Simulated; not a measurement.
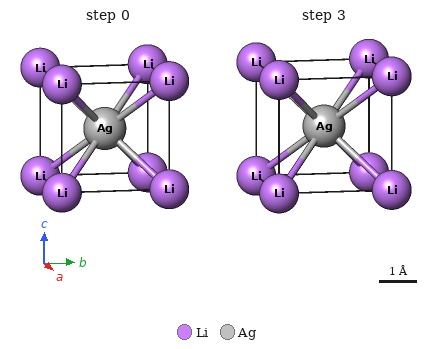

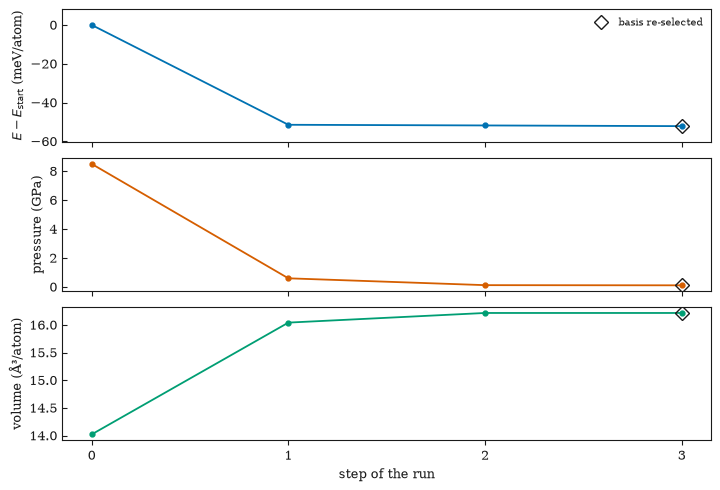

First and last geometry of a relaxation of crystalline LiAg (a generated structure, set up in Pm-3m) (coarse preliminary run), with the history of the run. Style: ball-and-stick. Shown: the cell of the calculation, slightly off an axis.

Case: Pd → Ag on all its sites, cell and atoms relaxed.

Computed with an electronic-structure code, DFT PBE, scalar-relativistic, plane waves, PAW.

Input file:
```yaml
crystal:
  lattice:
    - [3.0380751745, 0.0, 0.0]
    - [0.0, 3.0380751745, 0.0]
    - [0.0, 0.0, 3.0380751745]
  atoms:
    - { symbol: Li, position: [0.0, 0.0, 0.0] }
    - { symbol: Ag, position: [0.5, 0.5, 0.5] }
basis:
  ecutwfc: 420
kpoints:
  mp_grid: { grid: [6, 6, 6] }
hamiltonian:
  xc: pbe
scf:
  occupations: { method: gaussian, width: 0.1 }
output:
  forces: true
  stress: true
  eigenvalues: true
relax:
  adjacent_minimum: "off"
  f_tol: 0.05
  max_steps: 60
  cell: { stress_tol: 0.5 }
```

Q: Did the run converge, and what did it change?

A: It converged. No atom moves by more than 0.005 Å relative to the cell. The volume changes by +15.7 %, with a = b = c 3.038 → 3.189 Å (+5.0 %). Among the contacts that change: Li1–Ag2 2.631 → 2.762 Å. The space group stays Pm-3m (No. 221). The energy falls by 52.2 meV per atom in 2 accepted moves (3 points after the start). All forces vanish by symmetry, so only the cell relaxes. Pressure: 8.50 GPa at the start and 0.11 GPa at the end. At 1 point the geometry stayed and the basis and grid were re-selected for the new cell (energy shift of 0.4 meV per atom at most each time). The run took about 2.3 core-seconds on a shared host.

| step | E − E(0), meV/atom | pressure, GPa | volume, Å³/atom | note |
| --- | --- | --- | --- | --- |
| 0 | 0.00 | 8.50 | 14.021 |  |
| 1 | -51.47 | 0.59 | 16.041 |  |
| 2 | -51.81 | 0.12 | 16.215 |  |
| 3 | -52.16 | 0.11 | 16.215 | same geometry, new basis |
